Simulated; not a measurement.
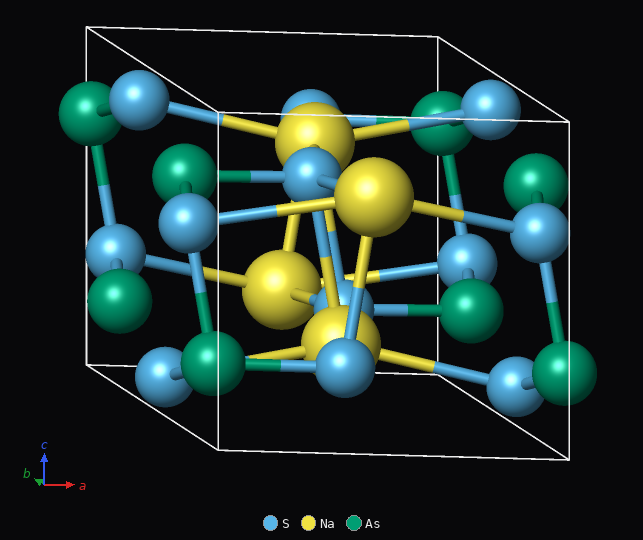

Ball-and-stick drawing of the structure, looking slightly off an axis. Thin lines show the conventional unit cell, with boundary atoms drawn in all their periodic places. Cell: a = 5.83 Å, b = 11.23 Å, c = 5.54 Å, α = 90.00°, β = 92.95°, γ = 90.00°.

Note that this is a structure as deposited in the Crystallography Open Database, scaled to 98.3 % of the listed volume, and that it hasn't been relaxed. It was run through an electronic-structure code as a DFT input.

Explain the picture.

Answer. Its composition is NaAsS2. The symmetry is that of P2_1/c (No. 14), on a primitive monoclinic lattice. Cell content 4 Na, 4 As, 8 S; Z = 4. The neighbours of Na are six S at about 2.8 to 3.0 Å. Each As atom has three S in a trigonal pyramidal arrangement at about 2.2 to 2.3 Å around it. S takes two kinds of site: 4e with four Na and one As (about 2.8 to 2.9 Å to Na, 2.2 Å to As); 4e with two Na and two As (about 2.9 to 3.0 Å to Na, 2.3 Å to As). With all bonds counted the structure is a three-dimensional framework. Leaving out the bonds to Na, what remains is AsS2 chains along [001].

Setup: unnamed code, DFT, PAW plane waves, r2SCAN; 500 eV cutoff, k-points about 0.25 Å⁻¹ apart, Fermi-Dirac smearing of 0.012 eV, no spin polarisation.

What is the electronic character?

Answer. A semiconductor at this level, with a gap of 1.73 eV on the k-mesh.

Give the Bader charge of each element.

Answer. Na +0.86 e; As +0.88 e; S -0.99 to -0.75 e.

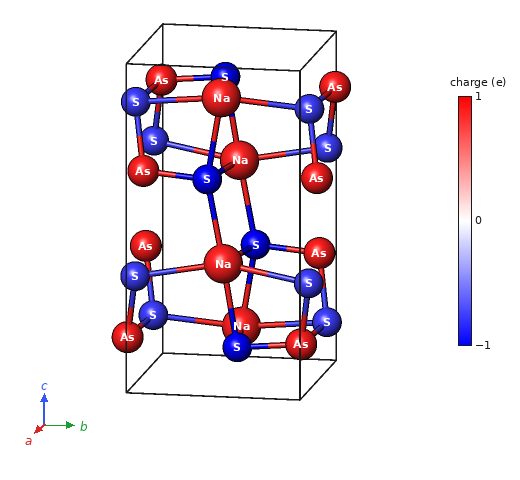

The atoms coloured by those charges. The run's cell of 16 atoms is drawn in a reduced setting, so axes and origin can differ from the first picture.

Is this an equilibrium geometry for the method given?

Answer. No. The largest force is 0.39 eV/Å, on S. The pressure is 1.8 GPa, so the cell would expand.

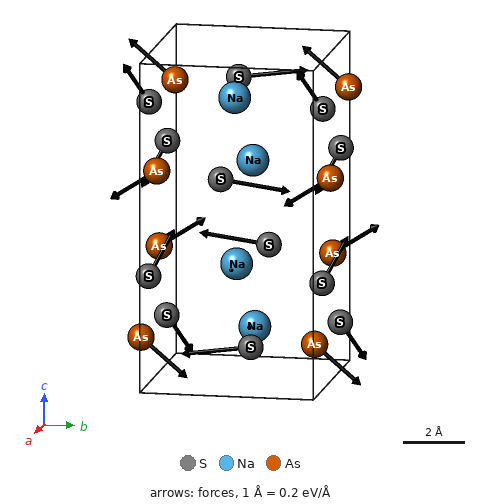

The forces as arrows. The run's cell of 16 atoms is drawn in a reduced setting, so axes and origin can differ from the first picture.

Time and hardware: the run behind this (16 atoms in its input) took 4.6 min of wall time on one thread (processor not recorded). The program was a development build.
